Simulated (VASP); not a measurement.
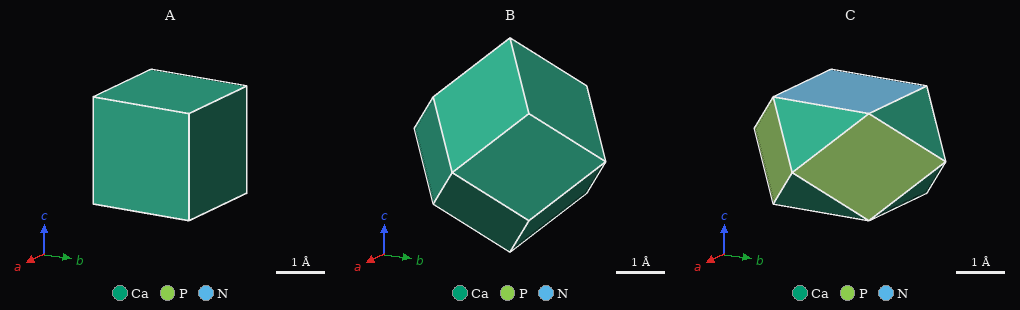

Computed Voronoi cells of the 3 sites of this structure, drawn to one scale and in one orientation; each face has the colour of the neighbour behind it.

Ca3PN, space group Pm-3m (No. 221), a = 4.730 Å, b = 4.730 Å, c = 4.730 Å, α = 90.00°, β = 90.00°, γ = 90.00°

| site | Wyckoff | x | y | z |
| --- | --- | --- | --- | --- |
| Ca | 3c | 0.5000 | 0.5000 | 0.0000 |
| P | 1a | 0.0000 | 0.0000 | 0.0000 |
| N | 1b | 0.5000 | 0.5000 | 0.5000 |

Source: an entry of the Crystallography Open Database, as set up for an electronic-structure calculation.

Which cell belongs to which site?

Answer. A is N (6 faces above 1 % of the solid angle, 13.2 Å³, facing only Ca); B is P (12 faces above 1 % of the solid angle, 26.5 Å³, facing only Ca); C is Ca (14 faces above 1 % of the solid angle, 22.0 Å³, facing Ca 33 %, N 33 %, P 33 %).

The PBE single point behind this (5 atoms in its input) took 2 min of wall time on one MPI rank of AMD EPYC 7R43 (Zen 3). The command was `mpirun -np 1 vasp_std > vasp.out`. The host was shared, so the time is rough.
